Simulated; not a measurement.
## Geometry relaxation, with input and output: VGa₁₅N₁₆ (charge −1) (part 2 of 3)

The same run, continued: VGa₁₅N₁₆ (defect cell, 32 atoms in the cell, total charge −1); DFT PBE, scalar-relativistic, plane waves, PAW, spin-polarised; cutoff 420 eV, 2×2×2 k-mesh, Gaussian smearing of 0.01 eV, collinear spins. The structure derives from a Materials Project entry. It belongs to a series of runs on one base structure; here: V on a Ga site (a), charge -1, atoms relaxed at the host's cell.

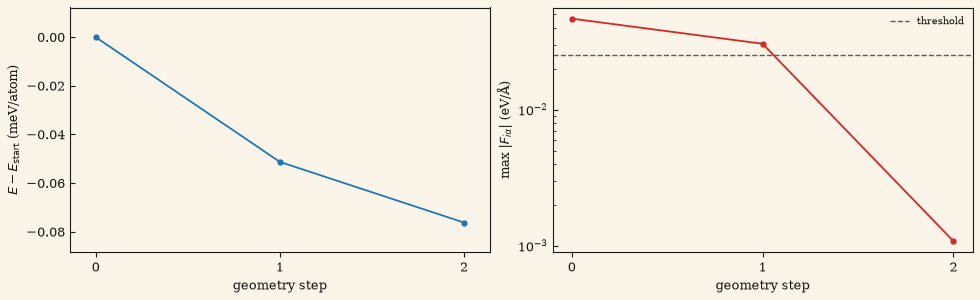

Figure 1. Progress of the relaxation, step by step (the first geometry is step 0 here and step 1 in the log). After 2 geometry steps the energy has fallen by 0.1 meV per atom. The largest force component goes from 0.047 to 0.0011 eV/Å. The largest moves, 0.005 Å, are those of N17, N26, N28 and N32. By element the largest moves are N 0.005 Å, Ga 0.003 Å. V stays in place. The cell doesn't change. Distances before and after: V1–N17 1.973 → 1.978 Å. (Atoms are counted from 1 in the order of the input.)

```
SCF converged after 9 iterations
Magnetization: 2.5000 μB (145.7500 up, 143.2500 down)
Absolute magnetization: 2.6981 μB (∫|ρ↑−ρ↓|, with the PAW one-centre terms)
Spin contamination: 0.0349 ħ² per cell (⟨S²⟩ above its minimum at these occupations)
Per-site moments (μB) at R_I (Å): [(1.4943587089246348, 0.81593564227604), (0.005763423748676651, 0.8113026277138815), (0.0024186938045084377, 0.8110141998059348), (0.0024186938045083865, 0.8110141998059349), (0.005763423748676192, 0.811302627713881), (0.005763423748676474, 0.8113026277138812), (0.0057634237486762436, 0.8113026277138812), (0.0057634237486767215, 0.8113026277138814), (0.005763423748676846, 0.811302627713881), (0.005763423748676325, 0.8113026277138817), (0.00576342374867639, 0.8113026277138812), (0.005763423748676345, 0.8113026277138813), (0.002418693804508501, 0.811014199805935), (0.005763423748676702, 0.8113026277138816), (0.005763423748676403, 0.8113026277138814), (0.005763423748676679, 0.8113026277138816), (-0.01714764625646471, 0.811302627713881), (0.012577377997336651, 0.8110141998059349), (0.012577377997336572, 0.811014199805935), (0.01257737799733664, 0.8110141998059355), (0.01257737799733648, 0.811014199805935), (0.012577377997336804, 0.8110141998059355), (0.012577377997336577, 0.811014199805935), (0.012577377997336589, 0.8110141998059351), (0.012577377997336629, 0.8110141998059351), (-0.017147646256464703, 0.8113026277138814), (0.012577377997336615, 0.8110141998059355), (-0.017147646256464723, 0.8113026277138812), (0.012577377997336624, 0.8110141998059354), (0.012577377997336648, 0.8110141998059353), (0.0125773779973366, 0.8110141998059348), (-0.017147646256464522, 0.811302627713881)]
Free energy (F): -65803.240454 eV
Harris-Foulkes:  -65803.240454 eV  (|F-HF|=1.24e-8)
Internal energy: -65803.238526 eV  (E = F + TS)
E sigma→0 (E₀):  -65803.239490 eV
Entropy (-TS):   -0.001928 eV (-0.060 meV/atom)
Fermi energy:    12.362548 eV
--- Per-component energies (eV) ---
  E_band       = -357.731541
  E_kinetic    = 4175.601407
  E_local      = -30900.434013  (includes V_loc(G=0)·N_el)
  E_nonlocal   = 7119.209295
  E_hartree    = 14141.573830
  E_xc         = -2128.972978
  E_vxc        = -2261.701716  (∫ρ·V_xc dr)
  E_paw        = -33043.004873  (= ΣΔE_a)
  E_vpaw       = -6773.553012  (= ΣTr[D̂ρ^β])
  E_aug_tail   = 0.000825  (compensation charges beyond the density's cutoff)
  E_ewald      = -25167.212018
  E_smearing   = -0.001928  (= −TS)
  E_closure    = 0.000000  (closes the sum)
  E_deformation_potential = -17.659005  (in the stress; not in F)
  Σ components = -65803.240454   (vs F -65803.240454, Δ=0.00e0)
--- Forces (eV/Å), atoms counted from 1 ---
  atom   1  V      0.00000000     0.00000000    -0.00000000
  atom   2  Ga    -0.00075403    -0.00075403     0.00104154
  atom   3  Ga     0.00000000    -0.00000000     0.00000000
  atom   4  Ga     0.00000000    -0.00000000     0.00000000
  atom   5  Ga     0.00075403    -0.00104154    -0.00075403
  atom   6  Ga     0.00104154    -0.00075403    -0.00075403
  atom   7  Ga     0.00075403     0.00104154     0.00075403
  atom   8  Ga    -0.00104154    -0.00075403     0.00075403
  atom   9  Ga     0.00075403     0.00075403     0.00104154
  atom  10  Ga    -0.00075403    -0.00104154     0.00075403
  atom  11  Ga    -0.00104154     0.00075403    -0.00075403
  atom  12  Ga    -0.00075403     0.00075403    -0.00104154
  atom  13  Ga     0.00000000    -0.00000000    -0.00000000
  atom  14  Ga     0.00075403    -0.00075403    -0.00104154
  atom  15  Ga    -0.00075403     0.00104154    -0.00075403
  atom  16  Ga     0.00104154     0.00075403     0.00075403
  atom  17  N     -0.00108121     0.00108121     0.00108121
  atom  18  N     -0.00032553    -0.00101253    -0.00032553
  atom  19  N      0.00032553    -0.00032553     0.00101253
  atom  20  N      0.00032553     0.00101253    -0.00032553
  atom  21  N     -0.00032553     0.00101253     0.00032553
  atom  22  N     -0.00101253     0.00032553     0.00032553
  atom  23  N      0.00101253    -0.00032553     0.00032553
  atom  24  N      0.00032553    -0.00101253     0.00032553
  atom  25  N      0.00101253     0.00032553    -0.00032553
  atom  26  N      0.00108121     0.00108121    -0.00108121
  atom  27  N      0.00032553     0.00032553    -0.00101253
  atom  28  N      0.00108121    -0.00108121     0.00108121
  atom  29  N     -0.00101253    -0.00032553    -0.00032553
  atom  30  N     -0.00032553     0.00032553     0.00101253
  atom  31  N     -0.00032553    -0.00032553    -0.00101253
  atom  32  N     -0.00108121    -0.00108121    -0.00108121
  max |Σ_I F_I| component: 1.78e-17 eV/Å
--- Charged-cell corrections in eV (Makov–Payne, q = -1.000 e, ε = 10.999) ---
  F (periodic)     = -65803.240454  (uncorrected; the corrections below are reported, never added to it)
  E_corr1          = +0.261873  (monopole, q²α_M/2εL)
  F Makov-Payne    = -65802.978581  (F + E_corr1; no measured alignment; for a localised charge, not one spread in a band: unchecked)
  no potential alignment in this run, which stands beside a crystal: run the host's input off dft write-host-input, and read the two finished runs by dft place-levels (neither reads a slab, a wire or a sheet, whose cell leaves a vacuum)
--- Band table (eV) ---
  k-point 0 ↑: bands = ["-53.2770", "-27.2082", "-27.2082", "-27.2082", "-5.8794", "-5.8794", "-5.8794", "-5.7414", "-5.5089", "-5.5089", "-5.5089", "-5.5084", "-5.5084", "-5.5084", "-5.5083", "-5.5083", "-5.3571", "-5.2373", "-5.2373", "-5.2373", "-4.1097", "-4.1097", "-4.1097", "-4.1072", "-4.1072", "-4.0903", "-4.0903", "-4.0903", "-4.0593", "-4.0593", "-4.0593", "-4.0567", "-4.0567", "-4.0567", "-4.0533", "-4.0327", "-4.0327", "-4.0287", "-4.0287", "-4.0287",
      "-3.9859", "-3.9859", "-3.9859", "-3.9837", "-3.9817", "-3.9817", "-3.9817", "-3.9750", "-3.9750", "-3.9497", "-3.9497", "-3.9497", "-3.9351", "-3.9351", "-3.9351", "-3.9343", "-3.9343", "-3.9343", "-3.9308", "-3.9128", "-3.9128", "-3.8739", "-3.8739", "-3.8739", "-3.8708", "-3.8708", "-3.8708", "-3.8484", "-3.8484", "-3.8371", "-3.8371", "-3.8371", "-3.8290", "-3.8290", "-3.8290", "-3.8282", "-3.8235", "-3.8235", "-3.8235", "-3.7932",
      "-3.7932", "-3.7932", "-3.6983", "-2.5731", "-2.5731", "-2.5731", "-2.4431", "-2.4431", "-2.4350", "-2.4350", "-2.4350", "-2.4281", "-2.4281", "-2.4281", "-2.2123", "3.4070", "3.4070", "3.4198", "3.4198", "3.4198", "3.4604", "3.4604", "3.4604", "3.5752", "3.5752", "3.5752", "4.6579", "5.3892", "5.3892", "5.3892", "5.7813", "6.0339", "6.0339", "6.2220", "6.2220", "6.2220", "6.2778", "6.2778", "6.2778", "6.5107",
      "6.5107", "6.5107", "7.3007", "7.3738", "7.3738", "7.4642", "7.4690", "7.4690", "7.4690", "7.4815", "7.4815", "7.4815", "7.5618", "7.5618", "7.5618", "8.5337", "8.5337", "8.5337", "8.7360", "8.7360", "8.8187", "8.8187", "8.8187", "11.4885", "11.4885", "12.8066", "12.8066", "12.8066", "13.2656", "13.2656", "13.2656", "13.4622", "14.5377", "14.5377", "14.5377", "14.6178", "14.6178", "14.6178", "14.8283", "14.8283",
      "14.9395", "15.4015", "15.4015", "15.4015", "16.7504", "16.7504", "16.7504", "16.7740", "16.7740", "16.7740", "16.8005", "16.8005", "17.1835", "17.1835", "17.1835", "17.7040", "18.0689", "18.0689"]
  k-point 1 ↑: bands = ["-53.2770", "-27.2082", "-27.2082", "-27.2082", "-6.1272", "-5.7033", "-5.6690", "-5.6690", "-5.6392", "-5.5651", "-5.5520", "-5.5520", "-5.5265", "-5.4833", "-5.4680", "-5.4680", "-5.3670", "-5.2376", "-5.2376", "-5.2366", "-4.1210", "-4.1210", "-4.0910", "-4.0810", "-4.0810", "-4.0763", "-4.0711", "-4.0693", "-4.0682", "-4.0651", "-4.0651", "-4.0637", "-4.0604", "-4.0568", "-4.0558", "-4.0558", "-4.0547", "-4.0539", "-4.0539", "-4.0539",
      "-4.0505", "-4.0367", "-4.0217", "-4.0076", "-4.0076", "-3.9907", "-3.9877", "-3.9721", "-3.9721", "-3.9501", "-3.9477", "-3.9477", "-3.9426", "-3.9426", "-3.9233", "-3.9065", "-3.9065", "-3.9051", "-3.8928", "-3.8913", "-3.8865", "-3.8806", "-3.8672", "-3.8672", "-3.8639", "-3.8609", "-3.8609", "-3.8602", "-3.8590", "-3.8574", "-3.8574", "-3.8565", "-3.8555", "-3.8499", "-3.8499", "-3.8469", "-3.8456", "-3.8279", "-3.8279", "-3.8189",
      "-3.4603", "-3.4603", "-3.4369", "-3.3364", "-2.8409", "-2.7650", "-2.7650", "-2.7523", "-2.6231", "-2.2385", "-2.2385", "-2.1878", "-2.1611", "-2.0571", "-2.0571", "3.0818", "3.0818", "3.1221", "3.2130", "3.4178", "3.4791", "3.6257", "3.6773", "3.6773", "3.9467", "4.5290", "5.0088", "5.0088", "5.0699", "5.3041", "5.3601", "5.5106", "5.5106", "6.0014", "6.1626", "6.2904", "6.2904", "6.4569", "6.9762", "6.9762",
      "7.1067", "7.1067", "7.1517", "7.1854", "7.1958", "7.2211", "7.3080", "7.3080", "7.3477", "7.4715", "7.4715", "7.5501", "8.0327", "8.1190", "8.1667", "8.1983", "8.1983", "8.3128", "8.3610", "8.3679", "8.3679", "8.7802", "8.7802", "11.5087", "11.5682", "12.2352", "12.7094", "12.7094", "12.7929", "13.6487", "14.2297", "14.2297", "14.4320", "14.4725", "14.4940", "14.4940", "14.6526", "14.7018", "14.7018", "15.1437",
      "15.7545", "16.0786", "16.0786", "16.1214", "16.2079", "16.6379", "16.6995", "16.6995", "16.7337", "16.7953", "16.8417", "16.9670", "17.1131", "17.1131", "17.2361", "17.5250", "17.5250", "17.6523"]
  k-point 0 ↓: bands = ["-51.4280", "-25.3900", "-25.3900", "-25.3900", "-5.8618", "-5.8618", "-5.8618", "-5.7238", "-5.4968", "-5.4968", "-5.4968", "-5.4964", "-5.4964", "-5.4964", "-5.4962", "-5.4962", "-5.3468", "-5.2312", "-5.2312", "-5.2312", "-4.1051", "-4.1051", "-4.1051", "-4.1028", "-4.1028", "-4.0856", "-4.0856", "-4.0856", "-4.0543", "-4.0543", "-4.0543", "-4.0525", "-4.0525", "-4.0525", "-4.0490", "-4.0280", "-4.0280", "-4.0246", "-4.0246", "-4.0246",
      "-3.9811", "-3.9811", "-3.9811", "-3.9786", "-3.9779", "-3.9779", "-3.9779", "-3.9700", "-3.9700", "-3.9452", "-3.9452", "-3.9452", "-3.9311", "-3.9311", "-3.9311", "-3.9296", "-3.9296", "-3.9296", "-3.9265", "-3.9081", "-3.9081", "-3.8696", "-3.8696", "-3.8696", "-3.8672", "-3.8672", "-3.8672", "-3.8442", "-3.8442", "-3.8333", "-3.8333", "-3.8333", "-3.8248", "-3.8248", "-3.8248", "-3.8243", "-3.8200", "-3.8200", "-3.8200", "-3.7850",
      "-3.7850", "-3.7850", "-3.6885", "-2.5672", "-2.5672", "-2.5672", "-2.4287", "-2.4287", "-2.4212", "-2.4212", "-2.4212", "-2.4157", "-2.4157", "-2.4157", "-2.1995", "3.4446", "3.4446", "3.4446", "3.4490", "3.4490", "3.4844", "3.4844", "3.4844", "3.6086", "3.6086", "3.6086", "4.7088", "5.4353", "5.4353", "5.4353", "5.8191", "6.1471", "6.1471", "6.2514", "6.2514", "6.2514", "6.2987", "6.2987", "6.2987", "6.5423",
      "6.5423", "6.5423", "7.3997", "7.4267", "7.4267", "7.4848", "7.4884", "7.4884", "7.4884", "7.4944", "7.4944", "7.4944", "7.6468", "7.6468", "7.6468", "8.6080", "8.6080", "8.6080", "8.7923", "8.7923", "8.8347", "8.8347", "8.8347", "13.1737", "13.1737", "13.1737", "13.4174", "13.4174", "13.5263", "13.5812", "13.5812", "13.5812", "14.5913", "14.5913", "14.5913", "14.6896", "14.6896", "14.6896", "15.0114", "15.2216",
      "15.2216", "15.6140", "15.6140", "15.6140", "16.7832", "16.7832", "16.7832", "16.8074", "16.8074", "16.8074", "16.8687", "16.8687", "17.3132", "17.3132", "17.3132", "17.7486", "18.1421", "18.1421"]
  k-point 1 ↓: bands = ["-51.4280", "-25.3899", "-25.3899", "-25.3899", "-6.1065", "-5.6879", "-5.6541", "-5.6541", "-5.6245", "-5.5522", "-5.5391", "-5.5391", "-5.5139", "-5.4716", "-5.4566", "-5.4566", "-5.3563", "-5.2315", "-5.2315", "-5.2304", "-4.1163", "-4.1163", "-4.0852", "-4.0758", "-4.0758", "-4.0719", "-4.0655", "-4.0655", "-4.0630", "-4.0607", "-4.0607", "-4.0589", "-4.0563", "-4.0520", "-4.0513", "-4.0513", "-4.0500", "-4.0493", "-4.0493", "-4.0489",
      "-4.0465", "-4.0326", "-4.0166", "-4.0034", "-4.0034", "-3.9866", "-3.9826", "-3.9679", "-3.9679", "-3.9455", "-3.9427", "-3.9427", "-3.9378", "-3.9378", "-3.9194", "-3.9027", "-3.9027", "-3.9017", "-3.8883", "-3.8866", "-3.8817", "-3.8764", "-3.8629", "-3.8629", "-3.8602", "-3.8567", "-3.8567", "-3.8564", "-3.8548", "-3.8530", "-3.8530", "-3.8527", "-3.8526", "-3.8455", "-3.8455", "-3.8439", "-3.8426", "-3.8244", "-3.8239", "-3.8152",
      "-3.4513", "-3.4513", "-3.4250", "-3.3245", "-2.8317", "-2.7549", "-2.7549", "-2.7396", "-2.6099", "-2.2285", "-2.2285", "-2.1743", "-2.1515", "-2.0440", "-2.0440", "3.1154", "3.1154", "3.1519", "3.2392", "3.4518", "3.5089", "3.6484", "3.7037", "3.7037", "3.9837", "4.5754", "5.0517", "5.0517", "5.1092", "5.3548", "5.4039", "5.5377", "5.5377", "6.0810", "6.2050", "6.3205", "6.3205", "6.5174", "7.0314", "7.0314",
      "7.1358", "7.1358", "7.2150", "7.2161", "7.2526", "7.3021", "7.3273", "7.3273", "7.3783", "7.5106", "7.5106", "7.6175", "8.0936", "8.2295", "8.2323", "8.2526", "8.2526", "8.3347", "8.3762", "8.4011", "8.4011", "8.8120", "8.8120", "12.3656", "13.0488", "13.2348", "13.2348", "13.6117", "13.6152", "14.1032", "14.3932", "14.3932", "14.5517", "14.5698", "14.5699", "14.5699", "14.6991", "14.8411", "14.8411", "15.2414",
      "15.8520", "16.2126", "16.2180", "16.2180", "16.3227", "16.6699", "16.7341", "16.7341", "16.8081", "16.8814", "16.9072", "17.0129", "17.1718", "17.1718", "17.3648", "17.6540", "17.6540", "17.7993"]
```

A run of the PBE relaxation behind this (32 atoms in its input) took 58 s (wall time) on 4 threads of Arm Neoverse V2, with a peak memory of 1.6 GiB. Launch command: `dft run input.yaml --threads 4 --pin off --max-ram 6144MiB --backend cpu --events-out ev --progress --plain --runs-dir out`. The machine was shared, so the time is rough. The program was a development build.
